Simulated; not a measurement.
# BaHg (Pm-3m): reference runs

Reference runs on BaHg: the cell as given and a disturbed copy.

Everything below comes from runs of the program. Logs are shortened: lines on timing, memory, paths and dates and some standing lists are left out, and cuts for length are marked.

## (1) Starting point

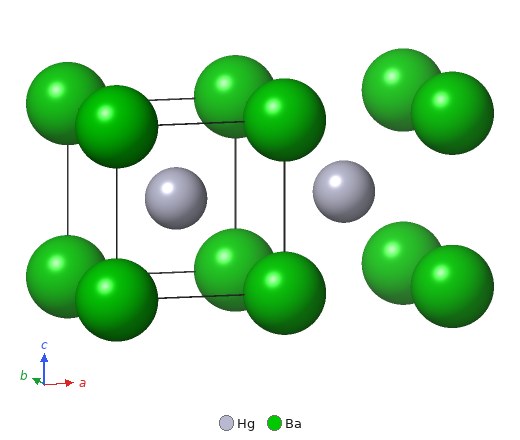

The structure, seen slightly off an axis (mercury light grey, barium green).

The cell comes from a database or a generator and needn't be the stable form of this composition.

## (2) Single point, PBE

Contents of input.yaml:

```yaml
crystal:
  lattice:
    - [4.17876004, 0.0, 0.0]
    - [0.0, 4.17876004, 0.0]
    - [0.0, 0.0, 4.17876004]
  atoms:
    - { symbol: Hg, position: [0.5, 0.5, 0.5] }
    - { symbol: Ba, position: [0.0, 0.0, 0.0] }
kpoints:
  mp_grid: { grid: [7, 7, 7] }
scf:
  occupations: { method: fermi_dirac, width: 0.05 }
hamiltonian:
  xc: pbe
  pseudopotentials: { kind: all_electron, lapw: { basis_error: 0.001 } }
output:
  forces: true
  stress: true
  eigenvalues: true
  populations: true
```

Potentials or basis: all-electron LAPW, scalar-relativistic.

Launch:

```console
$ dft run input.yaml --threads 1 --pin off --max-ram 3072MiB --backend cpu --events-out ev --progress --plain --runs-dir out
```

The program printed:

```text
Warning: RAYON_NUM_THREADS=1 ignored (pool sized by the plan → 1); use --threads N
Hg: projections on atomic orbitals take those of the free atom 1s2 2s2 2p6 3s2 3p6 3d10 4s2 4p6 4d10 4f14 5s2 5p6 5d10 6s2, of charge +0.00 (hamiltonian.pseudopotentials.projection_atoms)
Ba: projections on atomic orbitals take those of the free atom 1s2 2s2 2p6 3s2 3p6 3d10 4s2 4p6 4d10 5s2 5p6 6s2, of charge +0.00 (hamiltonian.pseudopotentials.projection_atoms)
LAPW: plane waves up to 5.816 Å⁻¹, error target 1.0e-3 eV per atom; small_component_spin mean_spin; Ba in spheres of 1.721 Å, 28 of its electrons in bands, Dirac shells []; Hg in spheres of 1.898 Å, 34 of its electrons in bands, Dirac shells [] (how accurate: hamiltonian.pseudopotentials.lapw.basis_error, Limitations)
Engine: dft, aarch64-unknown-linux-gnu
Pseudopotentials: kind: all_electron
Pseudopotential: Hg, LAPW, valence charge 34, lapw/all_electron/scalar/gaussian/Hg, Koelling and Harmon's equation, gaussian nucleus
Pseudopotential: Ba, LAPW, valence charge 28, lapw/all_electron/scalar/gaussian/Ba, Koelling and Harmon's equation, gaussian nucleus
Functional definition: PBE
  parameter kappa = 0.804
  parameter beta = 0.06672455060314922
  exchange = pbe_x(kappa = kappa, mu = beta*pi^2/3)
  correlation = pbe_c(beta = beta)
Crystal: 2 atoms, lattice volume = 72.970 Å³
Basis set: ecut = 128.87394818139163 eV, 251 PW (Γ), exchange–correlation at level 2
Bands: 38, of which v1, the nominal top of the filled ones, is band 31 counted from 1 (30 counted from 0)
Symmetry: 48 space group operations
Space group: Pm-3m (ITA 221), of the structure as read, at distance tolerance 4.2e-5 Å
k-points: 20 of 343
Non-local potential: Hg, projectors of the file, none
Non-local potential: Ba, projectors of the file, none
Initial density: superposition of atomic densities (chi_scale 0.1, normalization cell, long waves kept (reshape's long-wave potential 0.00 eV rms))
Initial wavefunctions: plane waves of lowest kinetic energy (no species holds an atomic orbital)
Functional: x = pbe(κ = 0.804, μ = 0.2195149727645171), c = pbe(β = 0.06672455060314922)
iter 1 solved again at ethr=8.52e-5 eV; its pass at ethr=1.00e-1 eV (dr2=5.28e-2 eV) is discarded
SCF iter   1: F=—  HF=-755203.457661 eV  |F-HF|=—  |Δ(HF+E_count)|=         —  Δρ=6.16e-3  dr2=5.29e-2  ethr=8.52e-5  ⟨swp⟩=3.0  Hψ=4870  notcnv=0
preconditioner: auto → Resta (q_TF=auto, 2.655 Å⁻¹)  ε∞=4.1  [insulator: Δε(μ)=0.177 eV  Ē_g=11.056 eV  σ=0.050 eV  W_gap=0.58  n_scr=26 (ndim 8)  ℏωp=19.4 eV  f_vac=0.000  D(μ)=1.67/eV (n_scr^D=6)  ε∞_Penn≈4.1]
SCF iter   2: F=—  HF=-755203.260900 eV  |F-HF|=—  |Δ(HF+E_count)|=   1.97e-1  Δρ=2.57e-3  dr2=6.91e-3  ethr=8.52e-5  ⟨swp⟩=3.0  Hψ=2712  notcnv=0
SCF iter   3: F=—  HF=-755203.222928 eV  |F-HF|=—  |Δ(HF+E_count)|=   3.80e-2  Δρ=2.03e-3  dr2=3.46e-3  ethr=1.11e-5  ⟨swp⟩=3.0  Hψ=2512  notcnv=0
SCF iter   4: F=—  HF=-755203.225049 eV  |F-HF|=—  |Δ(HF+E_count)|=   2.12e-3  Δρ=1.19e-3  dr2=1.32e-3  ethr=5.58e-6  ⟨swp⟩=2.8  Hψ=2466  notcnv=0
SCF iter   5: F=—  HF=-755203.226363 eV  |F-HF|=—  |Δ(HF+E_count)|=   1.31e-3  Δρ=4.12e-4  dr2=1.91e-4  ethr=2.14e-6  ⟨swp⟩=3.0  Hψ=2478  notcnv=0
iter 6 solved again at ethr=3.13e-9 eV; its pass at ethr=3.07e-7 eV (dr2=1.94e-6 eV) is discarded
SCF iter   6: F=—  HF=-755203.226506 eV  |F-HF|=—  |Δ(HF+E_count)|=   1.43e-4  Δρ=4.22e-5  dr2=1.94e-6  ethr=3.13e-9  ⟨swp⟩=2.0  Hψ=4042  notcnv=0
SCF iter   7: F=—  HF=-755203.226524 eV  |F-HF|=—  |Δ(HF+E_count)|=   1.75e-5  Δρ=1.07e-5  dr2=1.79e-7  ethr=3.13e-9  ⟨swp⟩=3.0  Hψ=2546  notcnv=0
SCF iter   8: F=-755203.226522 eV  HF=-755203.226522 eV  |F-HF|=1.97e-8  |Δ(HF+E_count)|=   1.19e-6  Δρ=7.44e-6  dr2=7.37e-8  ethr=2.89e-10  ⟨swp⟩=3.0  Hψ=2472  notcnv=0
SCF 1 converged in 8 iterations: F = -755203.226522 eV  dr2 = 7.37e-8
SCF converged after 8 iterations
Free energy (F): -755203.226522 eV
Harris-Foulkes:  -755203.226522 eV  (|F-HF|=1.97e-8)
Internal energy: -755203.212595 eV  (E = F + TS)
E sigma→0 (E₀):  -755203.219559 eV
Entropy (-TS):   -0.013928 eV (-6.964 meV/atom)
Fermi energy:    12.714139 eV
--- Per-component energies (eV) ---
  E_band       = -3717.355807
  E_kinetic    = 846609.925241
  E_xc         = -15529.074993
  E_electrostatic = -1586284.062842  (all electrons and nuclei)
  E_smearing   = -0.013928  (= −TS)
  E_closure    = 0.000000  (closes the sum)
  E_atoms      = -755200.072481  (free atoms, spherical and without spin; not in F)
  Σ components = -755203.226522   (vs F -755203.226522, Δ=0.00e0)
  Basis errors (estimates in eV, not in F): energy 3.0e-4 per atom: plane waves 2.7e-4 (1.4e-4 summed), levels above the bands 6.3e-52, relativity 3.0e-8, radial functions 2.7e-5, core shells 4.1e-10; eigenvalues (radial functions only) 3.3e-6; not estimated: angular momenta, meshes, grids; target (lapw.basis_error) 1.0e-3; muffin-tin radii Ba 1.721 Å, Hg 1.898 Å
--- Forces (eV/Å), atoms counted from 1 ---
  atom   1  Hg     0.00000000    -0.00000000     0.00000000
  atom   2  Ba     0.00000000    -0.00000000    -0.00000000
  max |Σ_I F_I| component: 2.14e-31 eV/Å
--- Stress (GPa, compression-positive) ---
        0.470609       0.000000       0.000000
        0.000000       0.470609       0.000000
        0.000000       0.000000       0.470609
  P = ⅓ Tr σ = 0.4706 GPa (4.706 kbar)
--- Band table (eV; the first three rows and the last of 20) ---
  k-point 0: bands = ["-225.6024", "-162.7211", "-162.7211", "-162.7211", "-102.4397", "-80.4428", "-80.4399", "-80.4399", "-80.4399", "-80.4377", "-80.4377", "-80.4377", "-71.5014", "-71.5014", "-71.4965", "-71.4965", "-71.4965", "-50.8597", "-50.8597", "-50.8597", "-15.6792", "-0.7002", "-0.7002", "-0.7002", "5.5458", "5.5458", "5.7633", "5.7633", "5.7633", "6.6489", "13.5970", "13.5970", "16.3863", "16.3863", "16.3863", "17.5445", "17.5445", "17.5445"]
  k-point 1: bands = ["-225.6024", "-162.7211", "-162.7211", "-162.7211", "-102.4397", "-80.4428", "-80.4399", "-80.4399", "-80.4399", "-80.4377", "-80.4377", "-80.4377", "-71.5014", "-71.5013", "-71.4965", "-71.4965", "-71.4965", "-50.8598", "-50.8597", "-50.8597", "-15.6729", "-0.8107", "-0.6939", "-0.6939", "5.5547", "5.5963", "5.7625", "5.7625", "5.7666", "6.8933", "13.4607", "13.6221", "15.7036", "15.7036", "15.7043", "17.5309", "18.1754", "18.1754"]
  k-point 2: bands = ["-225.6024", "-162.7211", "-162.7211", "-162.7211", "-102.4397", "-80.4428", "-80.4399", "-80.4399", "-80.4399", "-80.4377", "-80.4377", "-80.4377", "-71.5013", "-71.5013", "-71.4965", "-71.4965", "-71.4965", "-50.8599", "-50.8597", "-50.8597", "-15.6586", "-1.0442", "-0.6796", "-0.6796", "5.5747", "5.7075", "5.7616", "5.7616", "5.7743", "7.5427", "12.3344", "13.6830", "14.8772", "14.8772", "16.1763", "17.5002", "18.5366", "18.8842"]
  k-point 19: bands = ["-225.6024", "-162.7211", "-162.7211", "-162.7211", "-102.4397", "-80.4428", "-80.4399", "-80.4399", "-80.4399", "-80.4377", "-80.4377", "-80.4377", "-71.5013", "-71.5013", "-71.4965", "-71.4965", "-71.4965", "-50.8600", "-50.8600", "-50.8600", "-15.5876", "-1.0554", "-1.0554", "-1.0551", "5.7102", "5.7404", "5.7404", "5.9283", "5.9283", "9.3339", "11.7436", "11.7436", "12.3361", "17.4348", "17.4348", "17.5769", "19.6103", "19.6103"]
--- Löwdin populations: 2 sites ---
  site symbol       q [e]
     0     Hg     79.7541
     1     Ba     55.1459
  spilling = 0.008088 (of n_electrons = 136.000000)
```

It took 6.1 s on 1 thread of Arm Neoverse V2, shared host; peak memory 0.28 GiB.

What came out:

```yaml
Free_energy: -755203.2265 eV
Pressure: 0.5 GPa
Band_gap_on_the_k_mesh: none (metal or under the smearing width)
```

## (3) Single point, PBE (atoms moved at random, drawn with an rms of 0.05 Å)

input.yaml: that of step 2 with these lines changed.

```diff
@@ -6,4 +6,4 @@
   atoms:
-    - { symbol: Hg, position: [0.5, 0.5, 0.5] }
-    - { symbol: Ba, position: [0.0, 0.0, 0.0] }
+    - { symbol: Hg, position: [0.502838, 0.50147, 0.4973] }
+    - { symbol: Ba, position: [0.010082, -0.008143, -0.004669] }
 kpoints:
```

Potentials or basis: all-electron LAPW, scalar-relativistic.

Launch:

```console
$ dft run input.yaml --threads 1 --pin off --max-ram 3072MiB --backend cpu --events-out ev --progress --plain --runs-dir out
```

The program printed:

```text
Warning: RAYON_NUM_THREADS=1 ignored (pool sized by the plan → 1); use --threads N
Hg: projections on atomic orbitals take those of the free atom 1s2 2s2 2p6 3s2 3p6 3d10 4s2 4p6 4d10 4f14 5s2 5p6 5d10 6s2, of charge +0.00 (hamiltonian.pseudopotentials.projection_atoms)
Ba: projections on atomic orbitals take those of the free atom 1s2 2s2 2p6 3s2 3p6 3d10 4s2 4p6 4d10 5s2 5p6 6s2, of charge +0.00 (hamiltonian.pseudopotentials.projection_atoms)
LAPW: plane waves up to 5.902 Å⁻¹, error target 1.0e-3 eV per atom; small_component_spin mean_spin; Ba in spheres of 1.698 Å, 28 of its electrons in bands, Dirac shells []; Hg in spheres of 1.876 Å, 34 of its electrons in bands, Dirac shells [] (how accurate: hamiltonian.pseudopotentials.lapw.basis_error, Limitations)
[... 9 set-up lines as earlier in the session ...]
Crystal: 2 atoms, lattice volume = 72.970 Å³
Basis set: ecut = 132.7241587189889 eV, 251 PW (Γ), exchange–correlation at level 2
Bands: 38, of which v1, the nominal top of the filled ones, is band 31 counted from 1 (30 counted from 0)
Symmetry: 1 space group operations
Space group: P1 (ITA 1), of the structure as read, at distance tolerance 4.2e-5 Å
k-points: 172 of 343 (time reversal used)
[... 5 set-up lines as earlier in the session ...]
iter 1 solved again at ethr=9.48e-5 eV; its pass at ethr=1.00e-1 eV (dr2=5.88e-2 eV) is discarded
SCF iter   1: F=—  HF=-755203.456142 eV  |F-HF|=—  |Δ(HF+E_count)|=         —  Δρ=6.44e-3  dr2=5.89e-2  ethr=9.48e-5  ⟨swp⟩=3.0  Hψ=41967  notcnv=0
preconditioner: auto → Resta (q_TF=auto, 2.655 Å⁻¹)  ε∞=4.1  [insulator: Δε(μ)=0.175 eV  Ē_g=11.057 eV  σ=0.050 eV  W_gap=0.58  n_scr=26 (ndim 8)  ℏωp=19.4 eV  f_vac=0.000  D(μ)=1.67/eV (n_scr^D=6)  ε∞_Penn≈4.1]
SCF iter   2: F=—  HF=-755203.258174 eV  |F-HF|=—  |Δ(HF+E_count)|=   1.98e-1  Δρ=2.57e-3  dr2=6.81e-3  ethr=9.48e-5  ⟨swp⟩=3.0  Hψ=23344  notcnv=0
SCF iter   3: F=—  HF=-755203.221115 eV  |F-HF|=—  |Δ(HF+E_count)|=   3.71e-2  Δρ=2.07e-3  dr2=3.67e-3  ethr=1.10e-5  ⟨swp⟩=3.0  Hψ=21682  notcnv=0
SCF iter   4: F=—  HF=-755203.223141 eV  |F-HF|=—  |Δ(HF+E_count)|=   2.03e-3  Δρ=1.20e-3  dr2=1.34e-3  ethr=5.92e-6  ⟨swp⟩=2.9  Hψ=21272  notcnv=0
SCF iter   5: F=—  HF=-755203.224453 eV  |F-HF|=—  |Δ(HF+E_count)|=   1.31e-3  Δρ=4.13e-4  dr2=1.86e-4  ethr=2.16e-6  ⟨swp⟩=3.0  Hψ=21347  notcnv=0
iter 6 solved again at ethr=2.96e-9 eV; its pass at ethr=3.00e-7 eV (dr2=1.83e-6 eV) is discarded
SCF iter   6: F=—  HF=-755203.224601 eV  |F-HF|=—  |Δ(HF+E_count)|=   1.48e-4  Δρ=4.20e-5  dr2=1.83e-6  ethr=2.96e-9  ⟨swp⟩=2.0  Hψ=34940  notcnv=0
SCF iter   7: F=—  HF=-755203.224609 eV  |F-HF|=—  |Δ(HF+E_count)|=   8.37e-6  Δρ=1.01e-5  dr2=1.36e-7  ethr=2.96e-9  ⟨swp⟩=3.0  Hψ=21738  notcnv=0
SCF iter   8: F=-755203.224608 eV  HF=-755203.224608 eV  |F-HF|=1.30e-8  |Δ(HF+E_count)|=   1.10e-6  Δρ=6.77e-6  dr2=5.81e-8  ethr=2.19e-10  ⟨swp⟩=3.0  Hψ=21514  notcnv=0
SCF 1 converged in 8 iterations: F = -755203.224608 eV  dr2 = 5.81e-8
SCF converged after 8 iterations
Free energy (F): -755203.224608 eV
Harris-Foulkes:  -755203.224608 eV  (|F-HF|=1.30e-8)
Internal energy: -755203.210667 eV  (E = F + TS)
E sigma→0 (E₀):  -755203.217638 eV
Entropy (-TS):   -0.013941 eV (-6.971 meV/atom)
Fermi energy:    12.713447 eV
--- Per-component energies (eV) ---
  E_band       = -3717.384081
  E_kinetic    = 846609.943258
  E_xc         = -15529.078252
  E_electrostatic = -1586284.075673  (all electrons and nuclei)
  E_smearing   = -0.013941  (= −TS)
  E_closure    = 0.000000  (closes the sum)
  E_atoms      = -755200.072481  (free atoms, spherical and without spin; not in F)
  Σ components = -755203.224608   (vs F -755203.224608, Δ=0.00e0)
  Basis errors (estimates in eV, not in F): energy 3.1e-4 per atom: plane waves 2.9e-4 (1.5e-4 summed), levels above the bands 6.1e-52, relativity 3.1e-8, radial functions 2.5e-5, core shells 6.3e-10; eigenvalues (radial functions only) 2.6e-6; not estimated: angular momenta, meshes, grids; target (lapw.basis_error) 1.0e-3; muffin-tin radii Ba 1.698 Å, Hg 1.876 Å
--- Forces (eV/Å), atoms counted from 1 ---
  atom   1  Hg     0.04380791    -0.05806016    -0.01192600
  atom   2  Ba    -0.04380446     0.05805562     0.01192508
  max |Σ_I F_I| component: 4.54e-6 eV/Å
--- Stress (GPa, compression-positive) ---
        0.485391      -0.016281      -0.003345
       -0.016281       0.482213       0.004433
       -0.003345       0.004433       0.489285
  P = ⅓ Tr σ = 0.4856 GPa (4.856 kbar)
--- Band table (eV; the first three rows and the last of 172) ---
  k-point 0: bands = ["-225.6017", "-162.7205", "-162.7205", "-162.7205", "-102.4409", "-80.4441", "-80.4412", "-80.4412", "-80.4411", "-80.4389", "-80.4389", "-80.4389", "-71.5007", "-71.5007", "-71.4959", "-71.4959", "-71.4958", "-50.8611", "-50.8610", "-50.8608", "-15.6788", "-0.7004", "-0.7001", "-0.6998", "5.5443", "5.5449", "5.7615", "5.7622", "5.7623", "6.6490", "13.5924", "13.5958", "16.3847", "16.3873", "16.3931", "17.5432", "17.5445", "17.5461"]
  k-point 1: bands = ["-225.6017", "-162.7205", "-162.7205", "-162.7205", "-102.4409", "-80.4441", "-80.4412", "-80.4412", "-80.4411", "-80.4389", "-80.4389", "-80.4389", "-71.5007", "-71.5007", "-71.4959", "-71.4959", "-71.4958", "-50.8611", "-50.8610", "-50.8608", "-15.6725", "-0.8107", "-0.6940", "-0.6935", "5.5536", "5.5949", "5.7601", "5.7614", "5.7663", "6.8934", "13.4595", "13.6183", "15.6931", "15.7084", "15.7162", "17.5285", "18.1735", "18.1792"]
  k-point 2: bands = ["-225.6017", "-162.7205", "-162.7205", "-162.7205", "-102.4409", "-80.4441", "-80.4412", "-80.4412", "-80.4411", "-80.4389", "-80.4389", "-80.4389", "-71.5007", "-71.5007", "-71.4959", "-71.4959", "-71.4958", "-50.8612", "-50.8610", "-50.8607", "-15.6582", "-1.0442", "-0.6798", "-0.6792", "5.5733", "5.7060", "5.7596", "5.7603", "5.7735", "7.5429", "12.3341", "13.6809", "14.8776", "14.8820", "16.1756", "17.5002", "18.5300", "18.8851"]
  k-point 171: bands = ["-225.6017", "-162.7205", "-162.7205", "-162.7205", "-102.4409", "-80.4441", "-80.4412", "-80.4412", "-80.4411", "-80.4389", "-80.4389", "-80.4389", "-71.5007", "-71.5007", "-71.4959", "-71.4959", "-71.4958", "-50.8613", "-50.8610", "-50.8609", "-15.6349", "-1.1764", "-0.7483", "-0.7471", "5.6464", "5.6787", "5.7393", "5.7526", "5.8189", "8.3485", "11.5956", "13.6436", "14.2760", "15.0048", "16.5359", "17.8476", "18.4198", "18.7661"]
--- Löwdin populations: 2 sites ---
  site symbol       q [e]
     0     Hg     79.7541
     1     Ba     55.1458
  spilling = 0.008089 (of n_electrons = 136.000000)
```

populations.tsv:

```text
# site	symbol	l	j	q
# orbitals = lowdin
# n_electrons = 136.000000
# spilling = 0.008089
# projection_atom_Hg: 1s2 2s2 2p6 3s2 3p6 3d10 4s2 4p6 4d10 4f14 5s2 5p6 5d10 6s2
# projection_atom_Ba: 1s2 2s2 2p6 3s2 3p6 3d10 4s2 4p6 4d10 5s2 5p6 6s2
0	Hg	0_1S	-	2.000000
0	Hg	0_2S	-	1.999997
0	Hg	0_3S	-	1.999964
0	Hg	0_4S	-	1.999653
0	Hg	0_5S	-	1.995736
0	Hg	0_6S	-	1.784889
0	Hg	1_2P	-	6.000000
0	Hg	1_3P	-	6.000000
0	Hg	1_4P	-	5.999989
0	Hg	1_5P	-	5.999014
0	Hg	2_3D	-	10.000000
0	Hg	2_4D	-	9.999999
0	Hg	2_5D	-	9.974820
0	Hg	3_4F	-	14.000000
1	Ba	0_1S	-	2.000000
1	Ba	0_2S	-	1.999995
1	Ba	0_3S	-	1.999931
1	Ba	0_4S	-	1.999218
1	Ba	0_5S	-	1.987751
1	Ba	0_6S	-	1.169822
1	Ba	1_2P	-	6.000000
1	Ba	1_3P	-	5.999999
1	Ba	1_4P	-	5.999957
1	Ba	1_5P	-	5.989125
1	Ba	2_3D	-	10.000000
1	Ba	2_4D	-	9.999990
```

Run time: 75 s. Hardware: 1 thread of Arm Neoverse V2, shared host; peak memory 0.56 GiB.

What came out:

```
Free energy            : -755203.2246 eV
Pressure               : 0.5 GPa
Largest force          : 0.074 eV/Å
Band gap on the k mesh : none (metal or under the smearing width)
```

Forces in eV/Å, atoms in the order of the input:
```
Hg   0.044 -0.058 -0.012
Ba  -0.044  0.058  0.012
```
